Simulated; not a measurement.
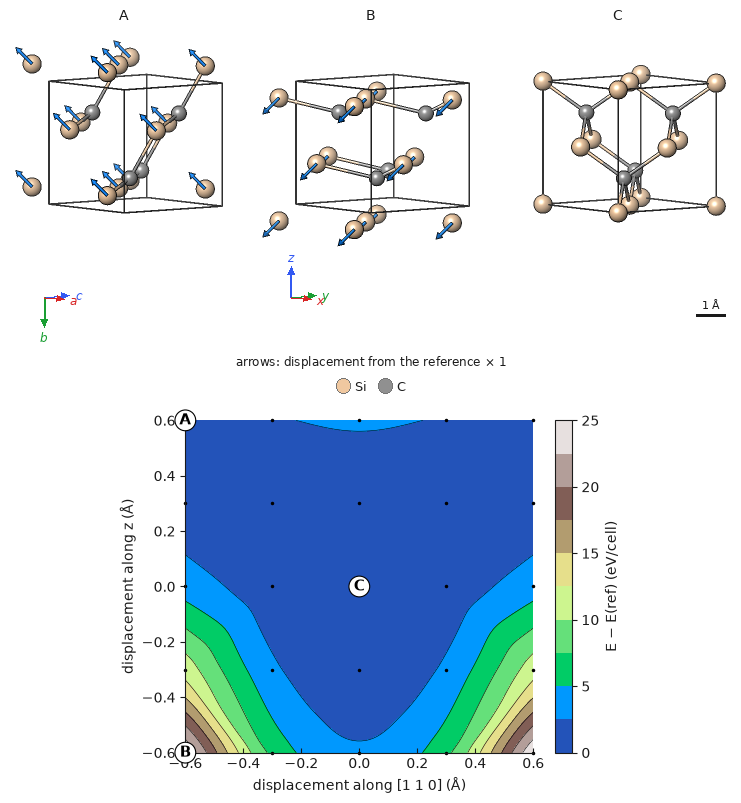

Energy scan for a crystal of SiC (F-43m), in which the Si atom (one in each cell of 2 atoms) is moved over the plane of the Cartesian directions [1 1 0] and z, all else fixed. The map is interpolated between the computed points (dots). The lettered frames are marked on it. The picture is a ball-and-stick view of the conventional cell (4 times the calculation's cell), seen nearly along the normal of the scanned plane. Blue arrows: displacements from the reference. Lengths and directions refer to the drawn axes.

Theory: DFT PBE, scalar-relativistic, plane waves, PAW. Set-up: plane-wave cutoff 420 eV; k-point mesh 12 × 12 × 12; occupations gaussian; smearing width 0.05 eV; no spin polarisation. Energies (free energies at the smearing named) are counted from the cell as listed in its source, which wasn't relaxed.

### Where is the lowest point of the map, and what else does it tell?

In pairs of (displacement along [1 1 0] (Å); displacement along z (Å)): the lowest computed point lies at (0.00, 0.00) (0.00 eV/cell), the highest at (−0.60, −0.60), (0.60, −0.60) (24.80 eV/cell). The band gap on the mesh, 1.35 eV in the reference, closes at 7 of the 13 computed points. The frames lie at A (−0.60, 0.60): 1.88 eV/cell, B (−0.60, −0.60): 24.80 eV/cell, C (0.00, 0.00): 0.00 eV/cell.

Time and hardware: 13 of the runs behind this (PBE single point; inputs of 2 atoms) took 2.1 to 18 s of wall time each (median 9.7 s), on one thread of Arm Neoverse V1. Launch command: `dft run input.yaml --threads 1 --pin off --max-ram 2560MiB --backend cpu --events-out ev --progress --plain --runs-dir out`. The hosts were shared with other jobs. The program was a development build.
